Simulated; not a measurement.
# ZrRu (Pm-3m): equation of state with a fit, by script

Where is the equilibrium volume of ZrRu (Pm-3m), and how stiff is it? The task is an equation of state with a fit, for ZrRu (Pm-3m).

Program: the Python package of the program. Level of theory: DFT PBEsol, plane waves, PAW. These are calculated values, not measurements.

### 1 Starting point

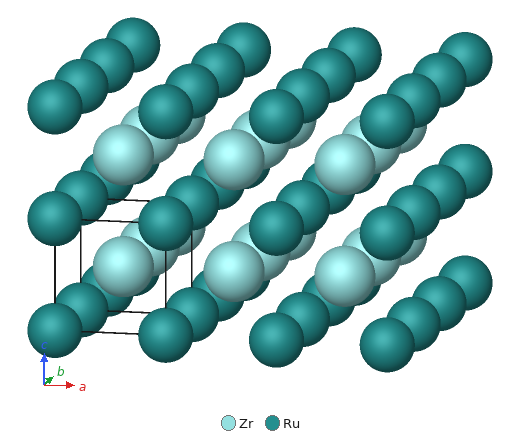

The starting structure, viewed slightly off an axis; zirconium light teal, ruthenium teal. 3×3×2 cells are drawn. Atoms on cell faces are repeated.

No structure file is read: the coordinates are typed or built in the script.

### 2 The code

Contents of eos_zrru.py:

```python
# -*- coding: utf-8 -*-
import dft as az
import numpy as np
from scipy.optimize import curve_fit

vectors0 = np.array([
    [3.253, 0.0, 0.0],
    [0.0, 3.253, 0.0],
    [0.0, 0.0, 3.253],
])
sites = [
    ("Zr", [0.5, 0.5, 0.5]),
    ("Ru", [0.0, 0.0, 0.0]),
]


def build(cell):
    crystal = az.Crystal(lattice=az.Lattice.of(cell))
    for symbol, position in sites:
        crystal = crystal.atom(symbol, position)
    return crystal

def vinet(v, e0, v0, b0, b1):
    eta = (v / v0) ** (1 / 3)
    return e0 + 2 * b0 * v0 / (b1 - 1) ** 2 * (2 - (5 + 3 * b1 * (eta - 1) - 3 * eta) * np.exp(-1.5 * (b1 - 1) * (eta - 1)))

volumes, energies = [], []
for scale in np.linspace(0.95, 1.07, 5):
    cell = vectors0 * scale ** (1 / 3)
    calc = (
        build(cell).calculation()
        .functional("pbesol")
        .pseudopotentials("paw")
        .basis(31 * az.Ry)
        .occupations("cold", width=150 * az.meV)
        .kpoints(9, 9, 9)
    )
    data = calc.run().report
    volumes.append(abs(np.linalg.det(cell)) / len(sites))
    energies.append(data["free_energy_ev"] / len(sites))
    print(f"V = {volumes[-1]:8.4f} A^3/atom  F = {energies[-1]:.5f} eV/atom")

guess = (min(energies), volumes[int(np.argmin(energies))], 0.5, 4.5)
(e0, v0, b0, b1), _ = curve_fit(vinet, np.array(volumes), np.array(energies), p0=guess, maxfev=20000)
print(f"Vinet fit: V0 = {v0:.4f} A^3/atom, B0 = {160.21766 * b0:.1f} GPa, B1 = {b1:.2f}")
print("largest residual", round(1000 * float(np.abs(vinet(np.array(volumes), e0, v0, b0, b1) - energies).max()), 3), "meV/atom")
```

### 3 The calls as engine input

The package turns the script's settings into the engine's input (first run):

```yaml
crystal:
  lattice:
    - [3.19785375331504, 0.0, 0.0]
    - [0.0, 3.19785375331504, 0.0]
    - [0.0, 0.0, 3.19785375331504]
  atoms:
    - { symbol: Zr, position: [0.5, 0.5, 0.5] }
    - { symbol: Ru, position: [0.0, 0.0, 0.0] }
basis:
  ecutwfc: 421.77648681281397
kpoints:
  mp_grid:
    grid: [9, 9, 9]
hamiltonian:
  xc: pbesol
  pseudopotentials:
    kind: paw
scf:
  occupations:
    method: cold
    width: 0.15
```

### 4 The run

Command:

```
$ python eos_zrru.py
```

Standard output:

```text
V =  16.3511 A^3/atom  F = -4973.19534 eV/atom
V =  16.8674 A^3/atom  F = -4973.20700 eV/atom
V =  17.3838 A^3/atom  F = -4973.19871 eV/atom
V =  17.9001 A^3/atom  F = -4973.17341 eV/atom
V =  18.4165 A^3/atom  F = -4973.13365 eV/atom
Vinet fit: V0 = 16.8975 A^3/atom, B0 = 200.3 GPa, B1 = 4.22
largest residual 0.0 meV/atom
```

Run time: 5 s. Hardware: 1 thread of Arm Neoverse V2, shared host; peak memory 0.41 GiB.

### 5 Inputs of later runs

The engine's inputs for some of the other runs:

Run 2, against run 1:

```diff
@@ -3,3 +3,3 @@
-    - [3.19785375331504, 0.0, 0.0]
-    - [0.0, 3.19785375331504, 0.0]
-    - [0.0, 0.0, 3.19785375331504]
+    - [3.2311671273977614, 0.0, 0.0]
+    - [0.0, 3.2311671273977614, 0.0]
+    - [0.0, 0.0, 3.2311671273977614]
```

Run 4, against run 1:

```diff
@@ -3,3 +3,3 @@
-    - [3.19785375331504, 0.0, 0.0]
-    - [0.0, 3.19785375331504, 0.0]
-    - [0.0, 0.0, 3.19785375331504]
+    - [3.2958075406270364, 0.0, 0.0]
+    - [0.0, 3.2958075406270364, 0.0]
+    - [0.0, 0.0, 3.2958075406270364]
```

Run 5, against run 1:

```diff
@@ -3,3 +3,3 @@
-    - [3.19785375331504, 0.0, 0.0]
-    - [0.0, 3.19785375331504, 0.0]
-    - [0.0, 0.0, 3.19785375331504]
+    - [3.3271980731167417, 0.0, 0.0]
+    - [0.0, 3.3271980731167417, 0.0]
+    - [0.0, 0.0, 3.3271980731167417]
```

### 6 The runs side by side

One row for each of the 5 runs:

| run | volume (Å³/atom) | energy from run 2 (meV/atom) | SCF cycles | CPU time (s) |
| --- | --- | --- | --- | --- |
| 1 | 16.351 | 11.66 | 5 | 0.79 |
| 2 | 16.867 | 0.00 | 5 | 0.68 |
| 3 | 17.384 | 8.29 | 5 | 0.69 |
| 4 | 17.900 | 33.58 | 5 | 0.7 |
| 5 | 18.416 | 73.35 | 5 | 0.71 |

Energies are free energies F = E - TS of the smeared occupations. 

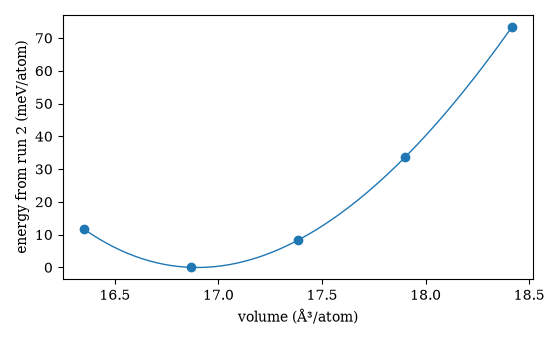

Energy against volume; the line is a third-order Birch-Murnaghan fit.

### 7 Results

| quantity | value |
| --- | --- |
| runs compared | 5 |
| range of energy | 73.35 meV/atom |
| lowest point, volume (Å³/atom) | 16.867 |
| equilibrium volume (fit) | 16.90 Å³/atom |
| bulk modulus (fit) | 200 GPa |

What this shows: A third-order Birch-Murnaghan fit through the 5 points (the script's own form differs a little) has its minimum at 16.90 Å³ an atom, 1.8 % below the typed cell, with a bulk modulus of 200 GPa and dB/dP = 4.3. From that minimum the energy rises by 11.7 meV an atom on the compressed side and 73.4 meV on the expanded side. Reading the output:
- For a metal this k-point mesh is coarse: on a finer one energies can move by several to tens of meV an atom and pressures by half a GPa or more, differences at one mesh by less.
